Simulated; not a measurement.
# WN2: what the fields show

```yaml
crystal:
  lattice:
    - [2.93087, 0.00000, 0.00000]
    - [-1.46543, 2.53820, 0.00000]
    - [0.00000, 0.00000, 3.72865]
  atoms:
    - { symbol: W, position: [0.66667, 0.33333, 0.50000] }
    - { symbol: N, position: [0.00000, 0.00000, 0.81952] }
    - { symbol: N, position: [0.00000, 0.00000, 0.18048] }
```

Space group P-6m2; a structure from a database of computed crystals, not necessarily the ambient phase; changed on purpose from its base cell (shift of N2 along [0 0 1], its symmetry partners moved alike: +0.000 A in the relaxed cell; c/a of the conventional cell at fixed volume 1.2722); not relaxed (largest force 1.2 eV/Å); computed pressure about 6 GPa in this cell.

These are results of an electronic-structure code, DFT LDA, scalar-relativistic, plane waves, PAW, not measurements.

In a PAW calculation such maps are meaningful between the atoms, not at the nuclei.

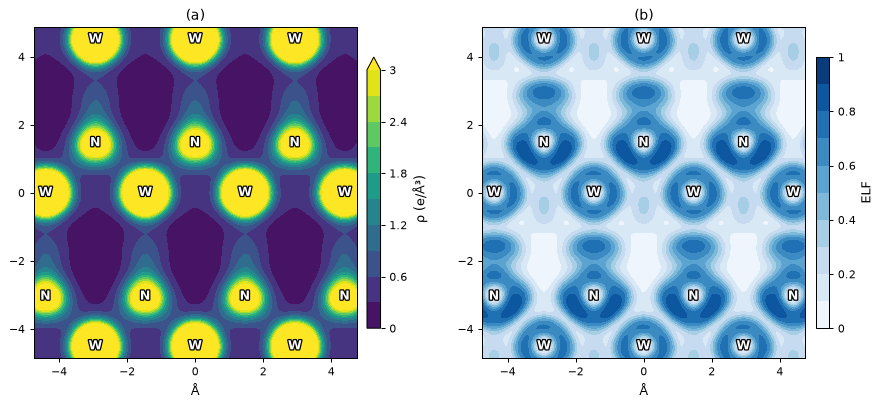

Figure 1. (a) valence charge density (pseudo); (b) electron localisation function on the (101) plane of the conventional cell.

**Read the bonding off the picture.**

The plane passes through W and N nuclei. Atoms just off the plane (N, 0.7 Å away) can leave unmarked features too. W–N (2.07 Å): ρ is about 0.84 e/Å³ halfway; the ELF peaks at about 0.85 in the valence shell of N, 0.6 Å from its nucleus, and is about 0.30 at the midpoint. W–W (2.93 Å): ρ at the midpoint is about 0.33 e/Å³; the ELF is about 0.25 at the midpoint: no shared electron pair shows on this line. Between the atoms the lowest density in this plane is 0.05 e/Å³. The features right at W lie inside the PAW spheres, where the map follows smoothed inner orbitals and isn't to be read closely.

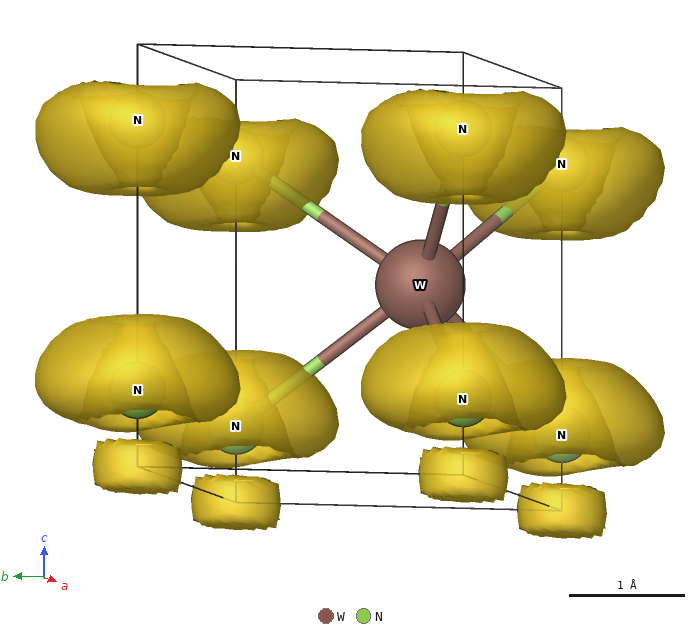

Figure 2. Isosurface of the electron localisation function at 0.7 (yellow), seen at an oblique angle. Core shells and regions of very low density are left out. Sticks mark near contacts.

**Describe the localisation domains.**

At this value the surface marks out one region between bonded N–N atoms (shared pairs) and two regions wrapped around N (the valence shell of each), counted in one cell of 3 atoms. Regions shared between cells count once. Along the contacts the grid gives the following. N–N (1.35 Å): the ELF peaks at about 0.85 between the atoms (localised, covalent bonding).

**Metal or insulator at this level of theory?**

It is gapped, with a Kohn–Sham gap of 0.81 eV on the k-point mesh, an upper bound to the gap of this method.

Run time: the LDA single point behind this (3 atoms in its input) took 13 s of wall time on one thread of Arm Neoverse N1, with a peak memory of 0.34 GiB. Command: `dft run input.yaml --threads 1 --pin off --max-ram 2048MiB --backend cpu --events-out ev --progress --plain --runs-dir out`. The host was shared, so the time is rough. The program was a development build.
